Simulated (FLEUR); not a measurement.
# SbAs: 7 runs along one coordinate

System: SbAs (R-3m, 2 atoms in the cell).
Method: Kohn-Sham DFT of a periodic cell, PBE, all-electron, no spin polarisation (FLEUR MaX-R8.1 (later development tree)).

The 7 runs differ only in the geometry, by an even scaling of the cell at fixed fractional positions. The structure derives from an entry of the Crystallography Open Database.

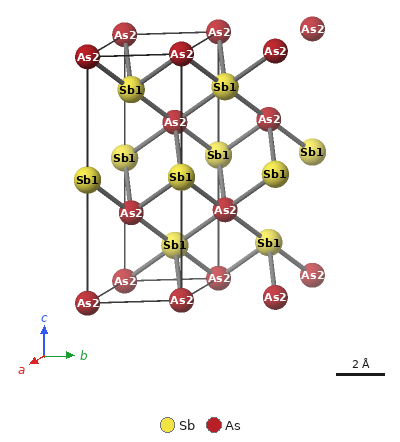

Figure 1. The structure of run 4 (ball-and-stick view of the cell 3 times as large as that of the calculation, set on its symmetry axes, repeated 1 × 2 × 1, seen slightly off an axis; atoms are numbered from 1 in the order of the input).

### Input of run 4
```
<?xml version="1.0" encoding="UTF-8" standalone="no"?>
<fleurInput fleurInputVersion="0.39">
   <comment>
      SbAs                                                                                                
   </comment>
   <calculationSetup>
      <cutoffs Kmax="3.8" Gmax="11.8" GmaxXC="11.8" numbands="0"/>
      <scfLoop itmax="60" minDistance="0.00001" maxIterBroyd="15" imix="Anderson" alpha="0.05" precondParam="0.0" spinf="2.0" sdNocoIR="T"/>
      <coreElectrons ctail="T" frcor="F" kcrel="0" coretail_lmax="0"/>
      <xcFunctional name="pbe" relativisticCorrections="F"/>
      <magnetism jspins="1"/>
      <soc l_soc="F" theta="0.0" phi="0.0" spav="F"/>
      <expertModes spex="0" secvar="F"/>
      <geometryOptimization l_f="T" forcealpha="1.0" forcemix="BFGS" epsdisp="0.0005" epsforce="0.0002"/>
      <ldaU l_linMix="F" mixParam="0.05" spinf="1.0"/>
   </calculationSetup>
   <cell>
      <bzIntegration valenceElectrons="42.0" mode="hist" fermiSmearingEnergy="0.00183747">
         <kPointListSelection listName="default-1"/>
         <!-- k-points included here -->
         <xi:include xmlns:xi="http://www.w3.org/2001/XInclude" href="kpts.xml"> </xi:include>
      </bzIntegration>
      <!-- symmetry operations included here -->
      <xi:include xmlns:xi="http://www.w3.org/2001/XInclude" href="sym.xml"> </xi:include>
      <bulkLattice scale="1.0">
         <bravaisMatrix>
            <row-1>    3.8035462572886498     2.1959784554992163     6.8263206707004089</row-1>
            <row-2>   -3.8035462572886498     2.1959784554992163     6.8263206707004089</row-2>
            <row-3>    0.0000000000000000    -4.3919569109984327     6.8263206707004089</row-3>
         </bravaisMatrix>
      </bulkLattice>
   </cell>
   <atomSpecies>
      <species name="Antimony (Sb)" element="Sb" atomicNumber="51">
         <mtSphere radius="2.57" gridPoints="877" logIncrement="0.015"/>
         <atomicCutoffs lmax="11" lnonsphr="8"/>
         <electronConfig flipSpins="F">
            <coreConfig>(1s1/2) (2s1/2) (2p1/2) (2p3/2) (3s1/2) (3p1/2) (3p3/2) (4s1/2) (3d3/2) (3d5/2)</coreConfig>
            <valenceConfig>(4p1/2) (4p3/2) (5s1/2) (4d3/2) (4d5/2) (5p1/2) (5p3/2)</valenceConfig>
            <stateOccupation state="(5p1/2)" spinUp="0.500000" spinDown="0.500000"/>
            <stateOccupation state="(5p3/2)" spinUp="1.000000" spinDown="1.000000"/>
         </electronConfig>
         <energyParameters s="5" p="5" d="5" f="4"/>
         <lo type="SCLO" l="1" n="4" eDeriv="0"/>
         <lo type="SCLO" l="1" n="4" eDeriv="1"/>
         <lo type="SCLO" l="2" n="4" eDeriv="0"/>
         <lo type="SCLO" l="2" n="4" eDeriv="1"/>
         <lo type="SCLO" l="0" n="5" eDeriv="2"/>
         <lo type="SCLO" l="3" n="4" eDeriv="2"/>
      </species>
      <species name="Arsenic (As)" element="As" atomicNumber="33">
         <mtSphere radius="2.43" gridPoints="827" logIncrement="0.015"/>
         <atomicCutoffs lmax="10" lnonsphr="8"/>
         <electronConfig flipSpins="F">
            <coreConfig>(1s1/2) (2s1/2) (2p1/2) (2p3/2) (3s1/2)</coreConfig>
            <valenceConfig>(3p1/2) (3p3/2) (4s1/2) (3d3/2) (3d5/2) (4p1/2) (4p3/2)</valenceConfig>
            <stateOccupation state="(4p1/2)" spinUp="0.500000" spinDown="0.500000"/>
            <stateOccupation state="(4p3/2)" spinUp="1.000000" spinDown="1.000000"/>
         </electronConfig>
         <energyParameters s="4" p="4" d="3" f="4"/>
         <lo type="SCLO" l="1" n="3" eDeriv="0"/>
         <lo type="SCLO" l="1" n="3" eDeriv="1"/>
         <lo type="HELO" l="2" n="4" eDeriv="0"/>
         <lo type="HELO" l="2" n="4" eDeriv="1"/>
         <lo type="SCLO" l="0" n="4" eDeriv="2"/>
         <lo type="SCLO" l="3" n="4" eDeriv="2"/>
      </species>
   </atomSpecies>
   <atomGroups>
      <atomGroup species="Antimony (Sb)">
         <relPos label="                   1">1.000/2.000 1.000/2.000 1.000/2.000</relPos>
         <force calculate="T" relaxXYZ="TTT"/>
      </atomGroup>
      <atomGroup species="Arsenic (As)">
         <relPos label="                   2">.0000000000 .0000000000 .0000000000</relPos>
         <force calculate="T" relaxXYZ="TTT"/>
      </atomGroup>
   </atomGroups>
   <output dos="F" band="F" slice="F">
      <checks vchk="F" cdinf="F"/>
      <bandDOS minEnergy="-.5*Htr" maxEnergy="0.5*Htr" sigma="0.015" storeEVData="T"/>
      <vacuumDOS vacdos="F" integ="F" star="F" nstars="0" locx1="0.0" locy1="0.0" locx2="0.0" locy2="0.0" nstm="0" tworkf="0.0"/>
      <unfoldingBand unfoldBand="F" supercellX="1" supercellY="1" supercellZ="1"/>
      <plotting iplot="0" polar="F">
         <plot TwoD="T" vec1="  1.0  0.0  0.0" vec2="  0.0  1.0  0.0" vec3="  0.0  0.0  1.0" zero="  0.0  0.0  0.0" file="plot"/>
      </plotting>
      <chargeDensitySlicing numkpt="0" minEigenval="0.0" maxEigenval="0.0" nnne="0" pallst="F"/>
      <specialOutput eonly="F"/>
      <moessbauerParams electricFieldGradient="T" isomerShift="T" coreHyperfine="T" valenceHyperfine="T"/>
      <magneticCircularDichroism mcd="F" energyLo="-10.0" energyUp="0.0"/>
   </output>
  <!-- We include the file relax.xml here to enable relaxations (see documentation) -->
  <xi:include xmlns:xi="http://www.w3.org/2001/XInclude" href="relax.xml"> <xi:fallback/> </xi:include>
</fleurInput>
```

Command:
```bash
inpgen -f crystal.txt -profile fastHighL; fleur_MPI
```

Run 3 has the same physical settings and fractional positions; its lattice vectors (Å) are:
```
   1.999241    1.154262    3.588089
  -1.999241    1.154262    3.588089
   0.000000   -2.308525    3.588089
```

### Results, with one run withheld

```csv
run,volume per atom (Å³),"free energy per atom, from the lowest run given (meV)"
1,23.826,8.02
2,24.333,0.61
3,24.840,?
4,25.347,0.00
5,25.854,5.78
6,26.361,14.90
7,26.868,27.23
```

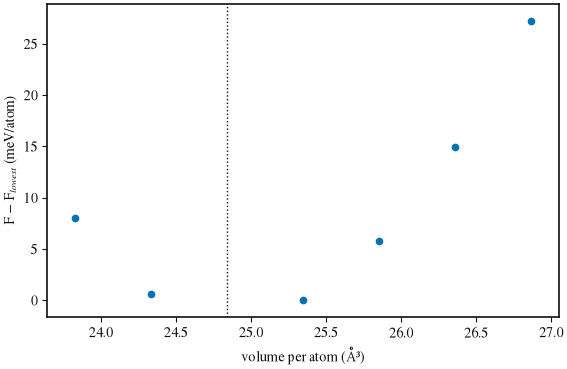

Figure 2. Free energy per atom of the runs given; the dotted line marks run 3.

Estimate the energy of run 3 from the others.

A cubic polynomial in V^(−2/3) (the Birch–Murnaghan form), fitted to the 6 runs given, misses them by at most 0.04 meV per atom. With x = V^(−2/3) − 0.11575 Å⁻², it reads F = 0.36933 − 2748.3 x + 8.3715e+05 x² + 2.6344e+06 x³ (meV per atom). At run 3 it gives −1.87 meV per atom, and the run itself gives −1.85. The fit has its minimum at 24.867 Å³ per atom, where V d²F/dV² gives 67.1 GPa. Cell shape and fractional positions are held, so this is the stiffness under even scaling; the relaxed bulk modulus wasn't computed.

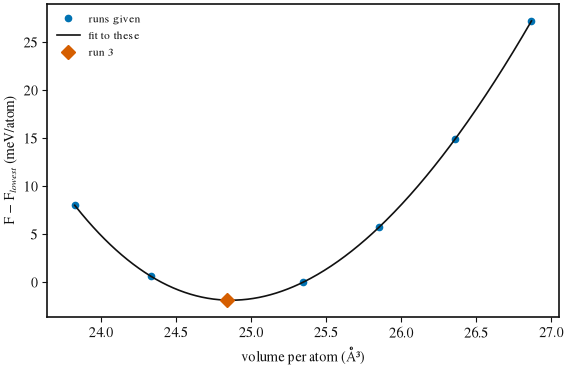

Figure 3. The fit and the withheld run.

### Output (run 3)
```
Welcome to FLEUR        (www.flapw.de)
      MaX-Release 8.1          (www.max-centre.eu)

 ========== k-point set info ==========
 Selected k-point list: default-1
 k-point list type: mesh
 8 x 8 x 8
 Number of k points: 65

 ------------Calculation Setup---------------------------
 Number of MPI-tasks      :            1
 Number of PE/node        :            1
 Number of OMP-threads    :            1
 Most efficient MPI parallelization for:
           1           5          13          65
 Additional eigenvalue parallelization possible
 Number of basis functions:          407
 Approximate size of matrices (H+S) per k-point:         0.002 GB
 --------------------------------------------------------

 Iteration:     1   Distance:       5.08349410 me/bohr^3

 Iteration:     2   Distance:       4.66476545 me/bohr^3

 Iteration:     3   Distance:       2.40931776 me/bohr^3

 Iteration:     4   Distance:       1.08061767 me/bohr^3

 Iteration:     5   Distance:       0.73923842 me/bohr^3

 Iteration:     6   Distance:       0.09395534 me/bohr^3

 Iteration:     7   Distance:       0.08151446 me/bohr^3

 Iteration:     8   Distance:       0.02392436 me/bohr^3

 Iteration:     9   Distance:       0.00388432 me/bohr^3

 Iteration:    10   Distance:       0.00555656 me/bohr^3

 Iteration:    11   Distance:       0.00045665 me/bohr^3

 Iteration:    12   Distance:       0.00009463 me/bohr^3

 Iteration:    13   Distance:       0.00013285 me/bohr^3

 Iteration:    14   Distance:       0.00001015 me/bohr^3

 Iteration:    15   Distance:       0.00000664 me/bohr^3

 ********************************************************************
 Run finished successfully
 Stop message:
   all done
 ********************************************************************
```

Wall-clock times with 2 atoms in the input: PBE equation of state (6 runs), 56 to 64 s each; PBE single point, 2 min. They ran on one thread of Arm Neoverse V2. Each time covers all that its run computed. The hosts were shared, so the times are rough.
